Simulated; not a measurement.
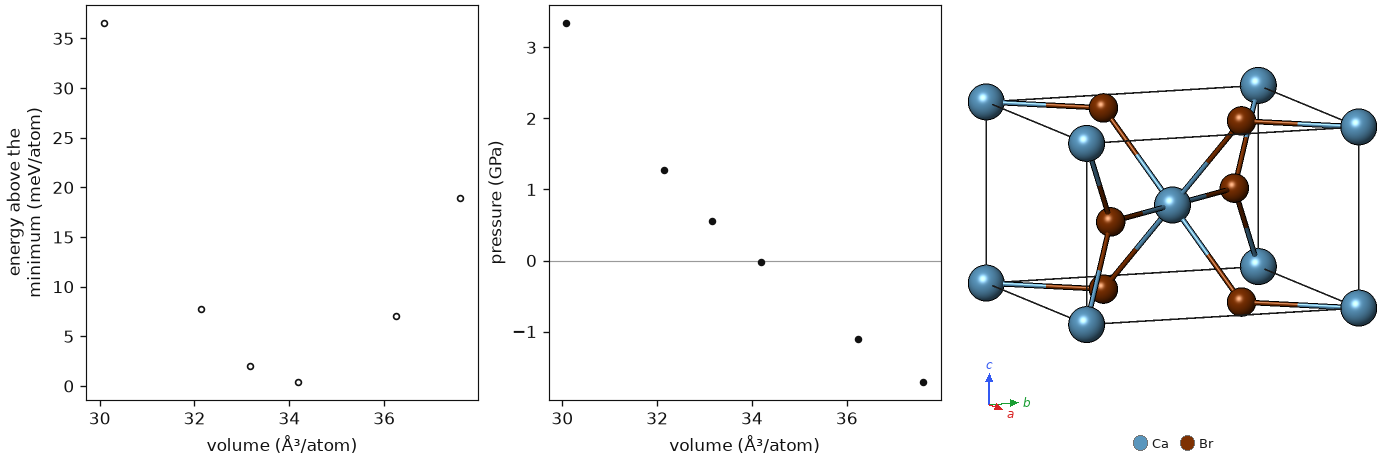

Plotted: energy above the minimum and pressure against volume for CaBr₂, space group Pnnm (No. 58). The conventional cell is drawn beside the plot.

Structure:
```
CELL_PARAMETERS angstrom
6.70951 0.00000 0.00000
0.00000 6.96922 0.00000
0.00000 0.00000 4.38714
ATOMIC_POSITIONS crystal
Ca 0.00000 0.00000 0.00000
Ca 0.50000 0.50000 0.50000
Br 0.27560 0.32894 0.00000
Br 0.72440 0.67106 0.00000
Br 0.77560 0.17106 0.50000
Br 0.22440 0.82894 0.50000
```

Computed with an electronic-structure code: third-order Birch-Murnaghan fit to density functional energies at scaled volumes of the given relaxed cell, shape and atoms relaxed at each volume (as far as symmetry leaves them free); energies count from the fitted minimum; plane waves with PAW datasets, Γ-centred k mesh. Level: PBE, no spin polarisation.

wave cutoff 420 eV; k mesh 4×4×6; occupations Gaussian; smearing width 0.02 eV.

The points at volume 31.113 Å³/atom and 35.216 Å³/atom are left out of the plot. What values does the calculation give there?

| volume (Å³/atom) | energy above the minimum (meV/atom) | pressure (GPa) |
| --- | --- | --- |
| 31.113 | 18.9 | 2.21 |
| 35.216 | 1.9 | −0.47 |

Wall-clock times with 6 atoms in the input, where recorded: PBE cell relaxation, 32 s on 2 threads of Arm Neoverse V2; PBE fixed-volume relaxation (7 runs), 32 to 93 s each on one thread (processor not recorded). Each time covers all that its run computed. Some hosts were shared, and the program was a development build.
